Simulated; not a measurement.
## Run report: NbRu, geometry relaxation (part 2 of 2)

The same run, continued: NbRu (Pm-3m, 2 atoms in the cell); DFT r2SCAN, scalar-relativistic, plane waves, PAW, no spin polarisation; cutoff 500 eV, 14×14×14 k-mesh, Gaussian smearing of 0.1 eV. The structure derives from an entry of the Crystallography Open Database.

Geometry of the input (Å; fractional positions):
```
3.1840  0.0000  0.0000
0.0000  3.1840  0.0000
0.0000  0.0000  3.1840
Nb 0.0000  0.0000  0.0000
Ru 0.5000  0.5000  0.5000
```

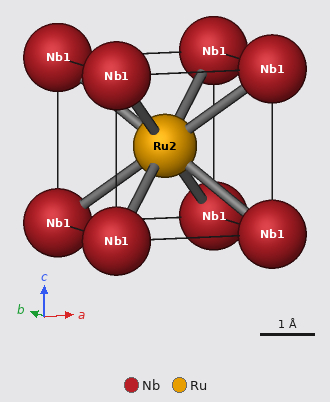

*The geometry at step 2 of the log (ball-and-stick view of the cell of the calculation, seen slightly off an axis; atoms are numbered from 1 in the order of the input).*

## Output, continued
```
SCF iter   1: F=—  HF=-10454.593046 eV  |F-HF|=—  |Δ(HF+E_count)|=         —  Δρ=1.57e-2  dr2=1.36e-1  dr2_τ=1.18e-1  ethr=4.71e-4  ⟨swp⟩=1.0  Hψ=12130  notcnv=0
preconditioner: auto → none  [metal: Δε(μ)=0.018 eV  Ē_g=5.339 eV  σ=0.100 eV  W_gap=0.10  n_scr=6 (ndim 8)  ℏωp=23.8 eV  f_vac=0.000  D(μ)=3.38/eV (n_scr^D=32)]
SCF iter   2: F=—  HF=-10454.943503 eV  |F-HF|=—  |Δ(HF+E_count)|=   3.50e-1  Δρ=5.80e-2  dr2=1.93e0  dr2_τ=1.48e-1  ethr=4.71e-4  ⟨swp⟩=2.1  Hψ=4452  notcnv=0  recentre
SCF iter   3: F=—  HF=-10454.748070 eV  |F-HF|=—  |Δ(HF+E_count)|=   1.95e-1  Δρ=3.51e-3  dr2=3.92e-3  dr2_τ=4.14e-4  ethr=4.71e-4  ⟨swp⟩=2.2  Hψ=4537  notcnv=0  defer=13
SCF iter   4: F=—  HF=-10454.748118 eV  |F-HF|=—  |Δ(HF+E_count)|=   4.80e-5  Δρ=1.21e-3  dr2=1.87e-4  dr2_τ=7.05e-5  ethr=1.35e-5  ⟨swp⟩=2.3  Hψ=3421  notcnv=0  defer=13
SCF iter   5: F=—  HF=-10454.748492 eV  |F-HF|=—  |Δ(HF+E_count)|=   3.74e-4  Δρ=1.56e-3  dr2=1.09e-3  dr2_τ=5.60e-5  ethr=6.44e-7  ⟨swp⟩=2.0  Hψ=3881  notcnv=0  defer=13
SCF iter   6: F=—  HF=-10454.748391 eV  |F-HF|=—  |Δ(HF+E_count)|=   1.01e-4  Δρ=7.41e-4  dr2=2.46e-4  dr2_τ=9.50e-6  ethr=6.44e-7  ⟨swp⟩=2.5  Hψ=3450  notcnv=0  defer=13
SCF iter   7: F=—  HF=-10454.748368 eV  |F-HF|=—  |Δ(HF+E_count)|=   2.25e-5  Δρ=2.91e-4  dr2=3.68e-5  dr2_τ=1.59e-6  ethr=6.44e-7  ⟨swp⟩=1.0  Hψ=2266  notcnv=0  defer=13
SCF iter   8: F=—  HF=-10454.748369 eV  |F-HF|=—  |Δ(HF+E_count)|=   1.18e-6  Δρ=7.72e-5  dr2=2.63e-6  dr2_τ=1.29e-7  ethr=1.27e-7  ⟨swp⟩=1.0  Hψ=2269  notcnv=0  defer=13
SCF iter   9: F=—  HF=-10454.748367 eV  |F-HF|=—  |Δ(HF+E_count)|=   1.82e-6  Δρ=6.86e-6  dr2=1.84e-8  dr2_τ=1.02e-9  ethr=9.05e-9  ⟨swp⟩=1.8  Hψ=2650  notcnv=0  defer=13
SCF iter  10: F=—  HF=-10454.748367 eV  |F-HF|=—  |Δ(HF+E_count)|=  7.49e-10  Δρ=3.39e-7  dr2=2.57e-11  dr2_τ=1.73e-11  ethr=6.36e-11  ⟨swp⟩=2.2  Hψ=3520  notcnv=0  defer=13
SCF iter  11: F=—  HF=-10454.748367 eV  |F-HF|=—  |Δ(HF+E_count)|=  2.55e-11  Δρ=2.88e-7  dr2=4.56e-11  dr2_τ=3.56e-12  ethr=1.00e-12  ⟨swp⟩=5.9  Hψ=9894  notcnv=0
SCF iter  12: F=-10454.748367 eV  HF=-10454.748367 eV  |F-HF|=5.46e-12  |Δ(HF+E_count)|=  3.64e-12  Δρ=7.17e-8  dr2=3.16e-12  dr2_τ=2.80e-13  ethr=1.00e-12  ⟨swp⟩=4.0  Hψ=9289  notcnv=0
SCF 3 converged in 12 iterations: F = -10454.748367 eV  dr2 = 3.16e-12
relax step   3: F+E_penalty+E_count = -10454.74836739 eV  Δ(F+E_penalty+E_count) = -1.415e-2 eV  max|allowed force component| = 9.664e-30 eV/Å  Δτ_max = 0.0000 Å  P = -0.502 GPa  Ω = 31.578 Å³  energy of the carried Pulay correction = +4.720e-4 eV  (12 SCF iters, accepted)
Crystal: 2 atoms, lattice volume = 31.515 Å³
iter 1 solved again at ethr=5.60e-7 eV; its pass at ethr=3.10e-3 eV (dr2=1.62e-4 eV) is discarded
SCF iter   1: F=—  HF=-10454.748313 eV  |F-HF|=—  |Δ(HF+E_count)|=         —  Δρ=5.40e-4  dr2=1.62e-4  dr2_τ=1.50e-4  ethr=5.60e-7  ⟨swp⟩=3.0  Hψ=11696  notcnv=0
preconditioner: auto → none  [metal: Δε(μ)=0.006 eV  Ē_g=5.358 eV  σ=0.100 eV  W_gap=0.03  n_scr=6 (ndim 8)  ℏωp=23.8 eV  f_vac=0.000  D(μ)=3.17/eV (n_scr^D=32)]
SCF iter   2: F=—  HF=-10454.748745 eV  |F-HF|=—  |Δ(HF+E_count)|=   4.32e-4  Δρ=2.10e-3  dr2=2.51e-3  dr2_τ=1.91e-4  ethr=5.59e-7  ⟨swp⟩=2.0  Hψ=3863  notcnv=0  recentre
SCF iter   3: F=—  HF=-10454.748510 eV  |F-HF|=—  |Δ(HF+E_count)|=   2.35e-4  Δρ=1.05e-4  dr2=3.15e-6  dr2_τ=2.72e-7  ethr=5.59e-7  ⟨swp⟩=2.0  Hψ=3134  notcnv=0
SCF iter   4: F=—  HF=-10454.748511 eV  |F-HF|=—  |Δ(HF+E_count)|=   1.17e-6  Δρ=7.61e-5  dr2=2.38e-6  dr2_τ=2.22e-7  ethr=1.09e-8  ⟨swp⟩=2.1  Hψ=3804  notcnv=0
SCF iter   5: F=—  HF=-10454.748511 eV  |F-HF|=—  |Δ(HF+E_count)|=   1.28e-7  Δρ=7.25e-5  dr2=2.48e-6  dr2_τ=8.91e-8  ethr=8.20e-9  ⟨swp⟩=1.0  Hψ=2280  notcnv=0
SCF iter   6: F=—  HF=-10454.748511 eV  |F-HF|=—  |Δ(HF+E_count)|=   1.85e-7  Δρ=3.53e-5  dr2=5.66e-7  dr2_τ=2.04e-8  ethr=8.20e-9  ⟨swp⟩=1.0  Hψ=2280  notcnv=0
SCF iter   7: F=-10454.748511 eV  HF=-10454.748511 eV  |F-HF|=2.22e-8  |Δ(HF+E_count)|=   2.62e-8  Δρ=7.69e-6  dr2=2.72e-8  dr2_τ=9.45e-10  ethr=6.90e-10  ⟨swp⟩=7.5  Hψ=12573  notcnv=0
SCF 4 converged in 7 iterations: F = -10454.748511 eV  dr2 = 2.72e-8
relax step   4: F+E_penalty+E_count = -10454.74851113 eV  Δ(F+E_penalty+E_count) = -1.437e-4 eV  max|allowed force component| = 5.752e-30 eV/Å  Δτ_max = 0.0000 Å  P = -0.006 GPa  Ω = 31.515 Å³  energy of the carried Pulay correction = +5.152e-4 eV  (7 SCF iters, dr2 threshold 2.00e-7 eV, accepted)
Initial wavefunctions: pseudopotential atomic-orbital guess (no wavefunctions were taken with the density)
iter 1 solved again at ethr=4.80e-8 eV; its pass at ethr=3.10e-3 eV (dr2=1.39e-5 eV) is discarded
SCF iter   1: F=—  HF=-10454.748024 eV  |F-HF|=—  |Δ(HF+E_count)|=         —  Δρ=8.27e-5  dr2=2.69e-7  dr2_τ=2.74e-6  ethr=4.80e-8  ⟨swp⟩=3.0  Hψ=16533  notcnv=0
preconditioner: auto → none  [metal: Δε(μ)=0.004 eV  Ē_g=5.358 eV  σ=0.100 eV  W_gap=0.02  n_scr=6 (ndim 8)  ℏωp=23.8 eV  f_vac=0.000  D(μ)=3.18/eV (n_scr^D=32)]
SCF iter   2: F=—  HF=-10454.748025 eV  |F-HF|=—  |Δ(HF+E_count)|=   1.31e-6  Δρ=4.25e-5  dr2=1.46e-7  dr2_τ=7.96e-8  ethr=9.27e-10  ⟨swp⟩=2.6  Hψ=3881  notcnv=0
SCF iter   3: F=—  HF=-10454.748026 eV  |F-HF|=—  |Δ(HF+E_count)|=   2.62e-7  Δρ=6.30e-5  dr2=2.14e-6  dr2_τ=1.58e-7  ethr=5.04e-10  ⟨swp⟩=2.0  Hψ=3863  notcnv=0  recentre
SCF iter   4: F=—  HF=-10454.748025 eV  |F-HF|=—  |Δ(HF+E_count)|=   1.83e-7  Δρ=4.21e-6  dr2=7.03e-9  dr2_τ=8.26e-10  ethr=5.04e-10  ⟨swp⟩=2.1  Hψ=3210  notcnv=0
SCF iter   5: F=—  HF=-10454.748025 eV  |F-HF|=—  |Δ(HF+E_count)|=  1.82e-10  Δρ=1.12e-6  dr2=7.72e-11  dr2_τ=9.35e-11  ethr=2.42e-11  ⟨swp⟩=1.3  Hψ=2472  notcnv=0
SCF iter   6: F=-10454.748025 eV  HF=-10454.748025 eV  |F-HF|=3.64e-12  |Δ(HF+E_count)|=  1.60e-10  Δρ=1.37e-7  dr2=3.68e-12  dr2_τ=2.09e-12  ethr=1.00e-12  ⟨swp⟩=5.9  Hψ=10249  notcnv=0
SCF 5 converged in 6 iterations: F = -10454.748025 eV  dr2 = 3.68e-12
relax step   5: F+E_penalty+E_count = -10454.74802547 eV  Δ(F+E_penalty+E_count) = +4.857e-4 eV  max|allowed force component| = 5.391e-30 eV/Å  Δτ_max = 0.0000 Å  P = -0.017 GPa  Ω = 31.515 Å³  stress off target by 1.67e-2 GPa  SCF on the basis re-selected at this cell (its energy is not comparable with the rows above)  (6 SCF iters)
basis re-selected at this cell: Δ(F+E_penalty+E_count) = +4.857e-4 eV, ΔP = -0.011 GPa vs the last step (what re-selecting the basis moved, of the pressure what is left beyond the Pulay correction that the steps carried, after the strain that the cell walked since its last selection, with what the two solves' SCF thresholds leave and, on support functions, any second-order correction that the steps lacked; it is no measure of the basis error at this ecutwfc). This SCF's stress stands 1.67e-2 GPa from its target on what of the cell is left free (relax.cell.stress_tol is 5.00e-2 GPa) and its largest allowed force component is 5.39e-30 eV/Å (relax.f_tol is 5.00e-3 eV/Å): within both
SCF converged after 6 iterations
Free energy (F): -10454.748025 eV
Harris-Foulkes:  -10454.748025 eV  (|F-HF|=3.64e-12)
Internal energy: -10454.732120 eV  (E = F + TS)
E sigma→0 (E₀):  -10454.740073 eV
Entropy (-TS):   -0.015906 eV (-7.953 meV/atom)
Fermi energy:    21.132128 eV
--- Per-component energies (eV) ---
  E_band       = -164.014753
  E_kinetic    = 908.827113
  E_local      = -2057.031536  (includes V_loc(G=0)·N_el)
  E_nonlocal   = 461.412728
  E_hartree    = 665.016941
  E_xc         = -354.346295
  E_vxc        = -504.199463  (∫ρ·V_xc dr)
  E_paw        = -6569.108727  (= ΣΔE_a)
  E_vpaw       = -336.746781  (= ΣTr[D̂ρ^β])
  E_aug_tail   = 0.000091  (compensation charges beyond the density's cutoff)
  E_vtau       = 33.689294  (kinetic-family band-sum trace: ∫τ·v_τ [+ j·A + Jᵃ·Aᵃ] dr)
  E_ewald      = -3508.999050
  E_core_change = -0.503386  (= ΣΔE_core)
  E_smearing   = -0.015906  (= −TS)
  E_closure    = -0.000000  (closes the sum)
  Σ components = -10454.748025   (vs F -10454.748025, Δ=0.00e0)
--- Forces (eV/Å), atoms counted from 1 ---
  atom   1  Nb    -0.00000000    -0.00000000     0.00000000
  atom   2  Ru     0.00000000    -0.00000000    -0.00000000
  max |Σ_I F_I| component: 1.03e-29 eV/Å
--- Stress (GPa, compression-positive) ---
       -0.016663      -0.000000       0.000000
       -0.000000      -0.016663      -0.000000
        0.000000      -0.000000      -0.016663
  P = ⅓ Tr σ = -0.0167 GPa (-0.167 kbar)
--- Band table (eV; the first three rows and the last of 120) ---
  k-point 0: bands = ["-54.2742", "-36.3811", "-23.4640", "-23.4640", "-23.4640", "-11.5111", "-11.5111", "-11.5111", "13.0204", "14.9833", "14.9833", "18.5907", "18.5907", "18.5907", "22.0338", "22.0338", "24.6912", "24.6912", "24.6912"]
  k-point 1: bands = ["-54.2737", "-36.3797", "-23.4690", "-23.4631", "-23.4631", "-11.5340", "-11.5108", "-11.5108", "13.1368", "15.0416", "15.0777", "18.5805", "18.5805", "18.6284", "21.9002", "22.0819", "24.3733", "24.3733", "24.6146"]
  k-point 2: bands = ["-54.2725", "-36.3757", "-23.4833", "-23.4606", "-23.4606", "-11.5981", "-11.5100", "-11.5100", "13.4760", "15.2151", "15.3463", "18.5565", "18.5565", "18.7385", "21.5218", "22.2163", "23.6466", "23.6466", "24.3971"]
  k-point 119: bands = ["-54.2487", "-36.2753", "-23.5568", "-23.5568", "-23.5568", "-11.8716", "-11.8716", "-11.8716", "17.3029", "17.3029", "17.3029", "18.0015", "18.0015", "18.0015", "20.9683", "20.9683", "24.7270", "24.7270", "28.7336"]
--- Relaxed structure (4 steps of the walk, 3 accepted, 1 SCFs on fresh bases) ---
  F+E_penalty+E_count = -10454.74802547 eV   max|allowed force component| = 5.391e-30 eV/Å   (the final SCF, on the basis selected at the relaxed cell)
  cell:  # Å, volume = 31.5151 Å³
    - [3.158683106488539, -1.2864610175399114e-34, -1.2839532962581572e-34]
    - [6.444843694108328e-35, 3.158683106488539, 0.0]
    - [0.0, 0.0, 3.158683106488539]
  atoms:
    - { symbol: Nb, position: [-5.95977283429603e-47, -1.7191652406623166e-48, -1.1461101604415444e-48] }
    - { symbol: Ru, position: [0.5, 0.5, 0.5] }
```

## Trajectory as extended XYZ (Å, eV, eV/Å), 5 frames, from step=1 to step=5
```
2
Lattice="3.1840 0.0000 0.0000 0.0000 3.1840 0.0000 0.0000 0.0000 3.1840" Properties=species:S:1:pos:R:3:forces:R:3 step=1 energy=-10454.73421 pressure_GPa=-5.66
Nb    0.0000    0.0000    0.0000    0.0000   0.0000   0.0000
Ru    1.5920    1.5920    1.5920    0.0000   0.0000   0.0000
2
Lattice="3.1031 0.0000 0.0000 0.0000 3.1031 0.0000 0.0000 0.0000 3.1031" Properties=species:S:1:pos:R:3:forces:R:3 step=2 energy=-10454.67759 pressure_GPa=14.81 accepted=F
Nb    0.0000    0.0000    0.0000    0.0000   0.0000   0.0000
Ru    1.5516    1.5516    1.5516    0.0000   0.0000   0.0000
2
Lattice="3.1608 0.0000 0.0000 0.0000 3.1608 0.0000 0.0000 0.0000 3.1608" Properties=species:S:1:pos:R:3:forces:R:3 step=3 energy=-10454.74837 pressure_GPa=-0.50
Nb    0.0000    0.0000    0.0000    0.0000   0.0000   0.0000
Ru    1.5804    1.5804    1.5804    0.0000   0.0000   0.0000
2
Lattice="3.1587 0.0000 0.0000 0.0000 3.1587 0.0000 0.0000 0.0000 3.1587" Properties=species:S:1:pos:R:3:forces:R:3 step=4 energy=-10454.74851 pressure_GPa=-0.01
Nb    0.0000    0.0000    0.0000    0.0000   0.0000   0.0000
Ru    1.5793    1.5793    1.5793    0.0000   0.0000   0.0000
2
Lattice="3.1587 0.0000 0.0000 0.0000 3.1587 0.0000 0.0000 0.0000 3.1587" Properties=species:S:1:pos:R:3:forces:R:3 step=5 energy=-10454.74803 pressure_GPa=-0.02
Nb    0.0000    0.0000    0.0000    0.0000   0.0000   0.0000
Ru    1.5793    1.5793    1.5793    0.0000   0.0000   0.0000
```

## Key numbers

| quantity | value |
| --- | --- |
| outcome | converged |
| space group (tolerance 0.01 Å) | Pm-3m (221) |
| electrons treated | 29 |
| free energy | −10454.7480 eV |
| Fermi energy | 21.132 eV |
| gap on the k-point mesh | none (metallic) |
| pressure | −0.02 GPa |
| final volume | 31.52 Å³ |
| largest force (length of the vector) at the end | under 0.001 eV/Å |
| final cell | a = 3.159 Å, b = 3.159 Å, c = 3.159 Å, α = 90.00°, β = 90.00°, γ = 90.00° |
| hardware | 1 thread of Arm Neoverse V2, 24 GiB of memory available, shared host |
| wall time | 40 s |
| peak memory | 0.45 GiB |
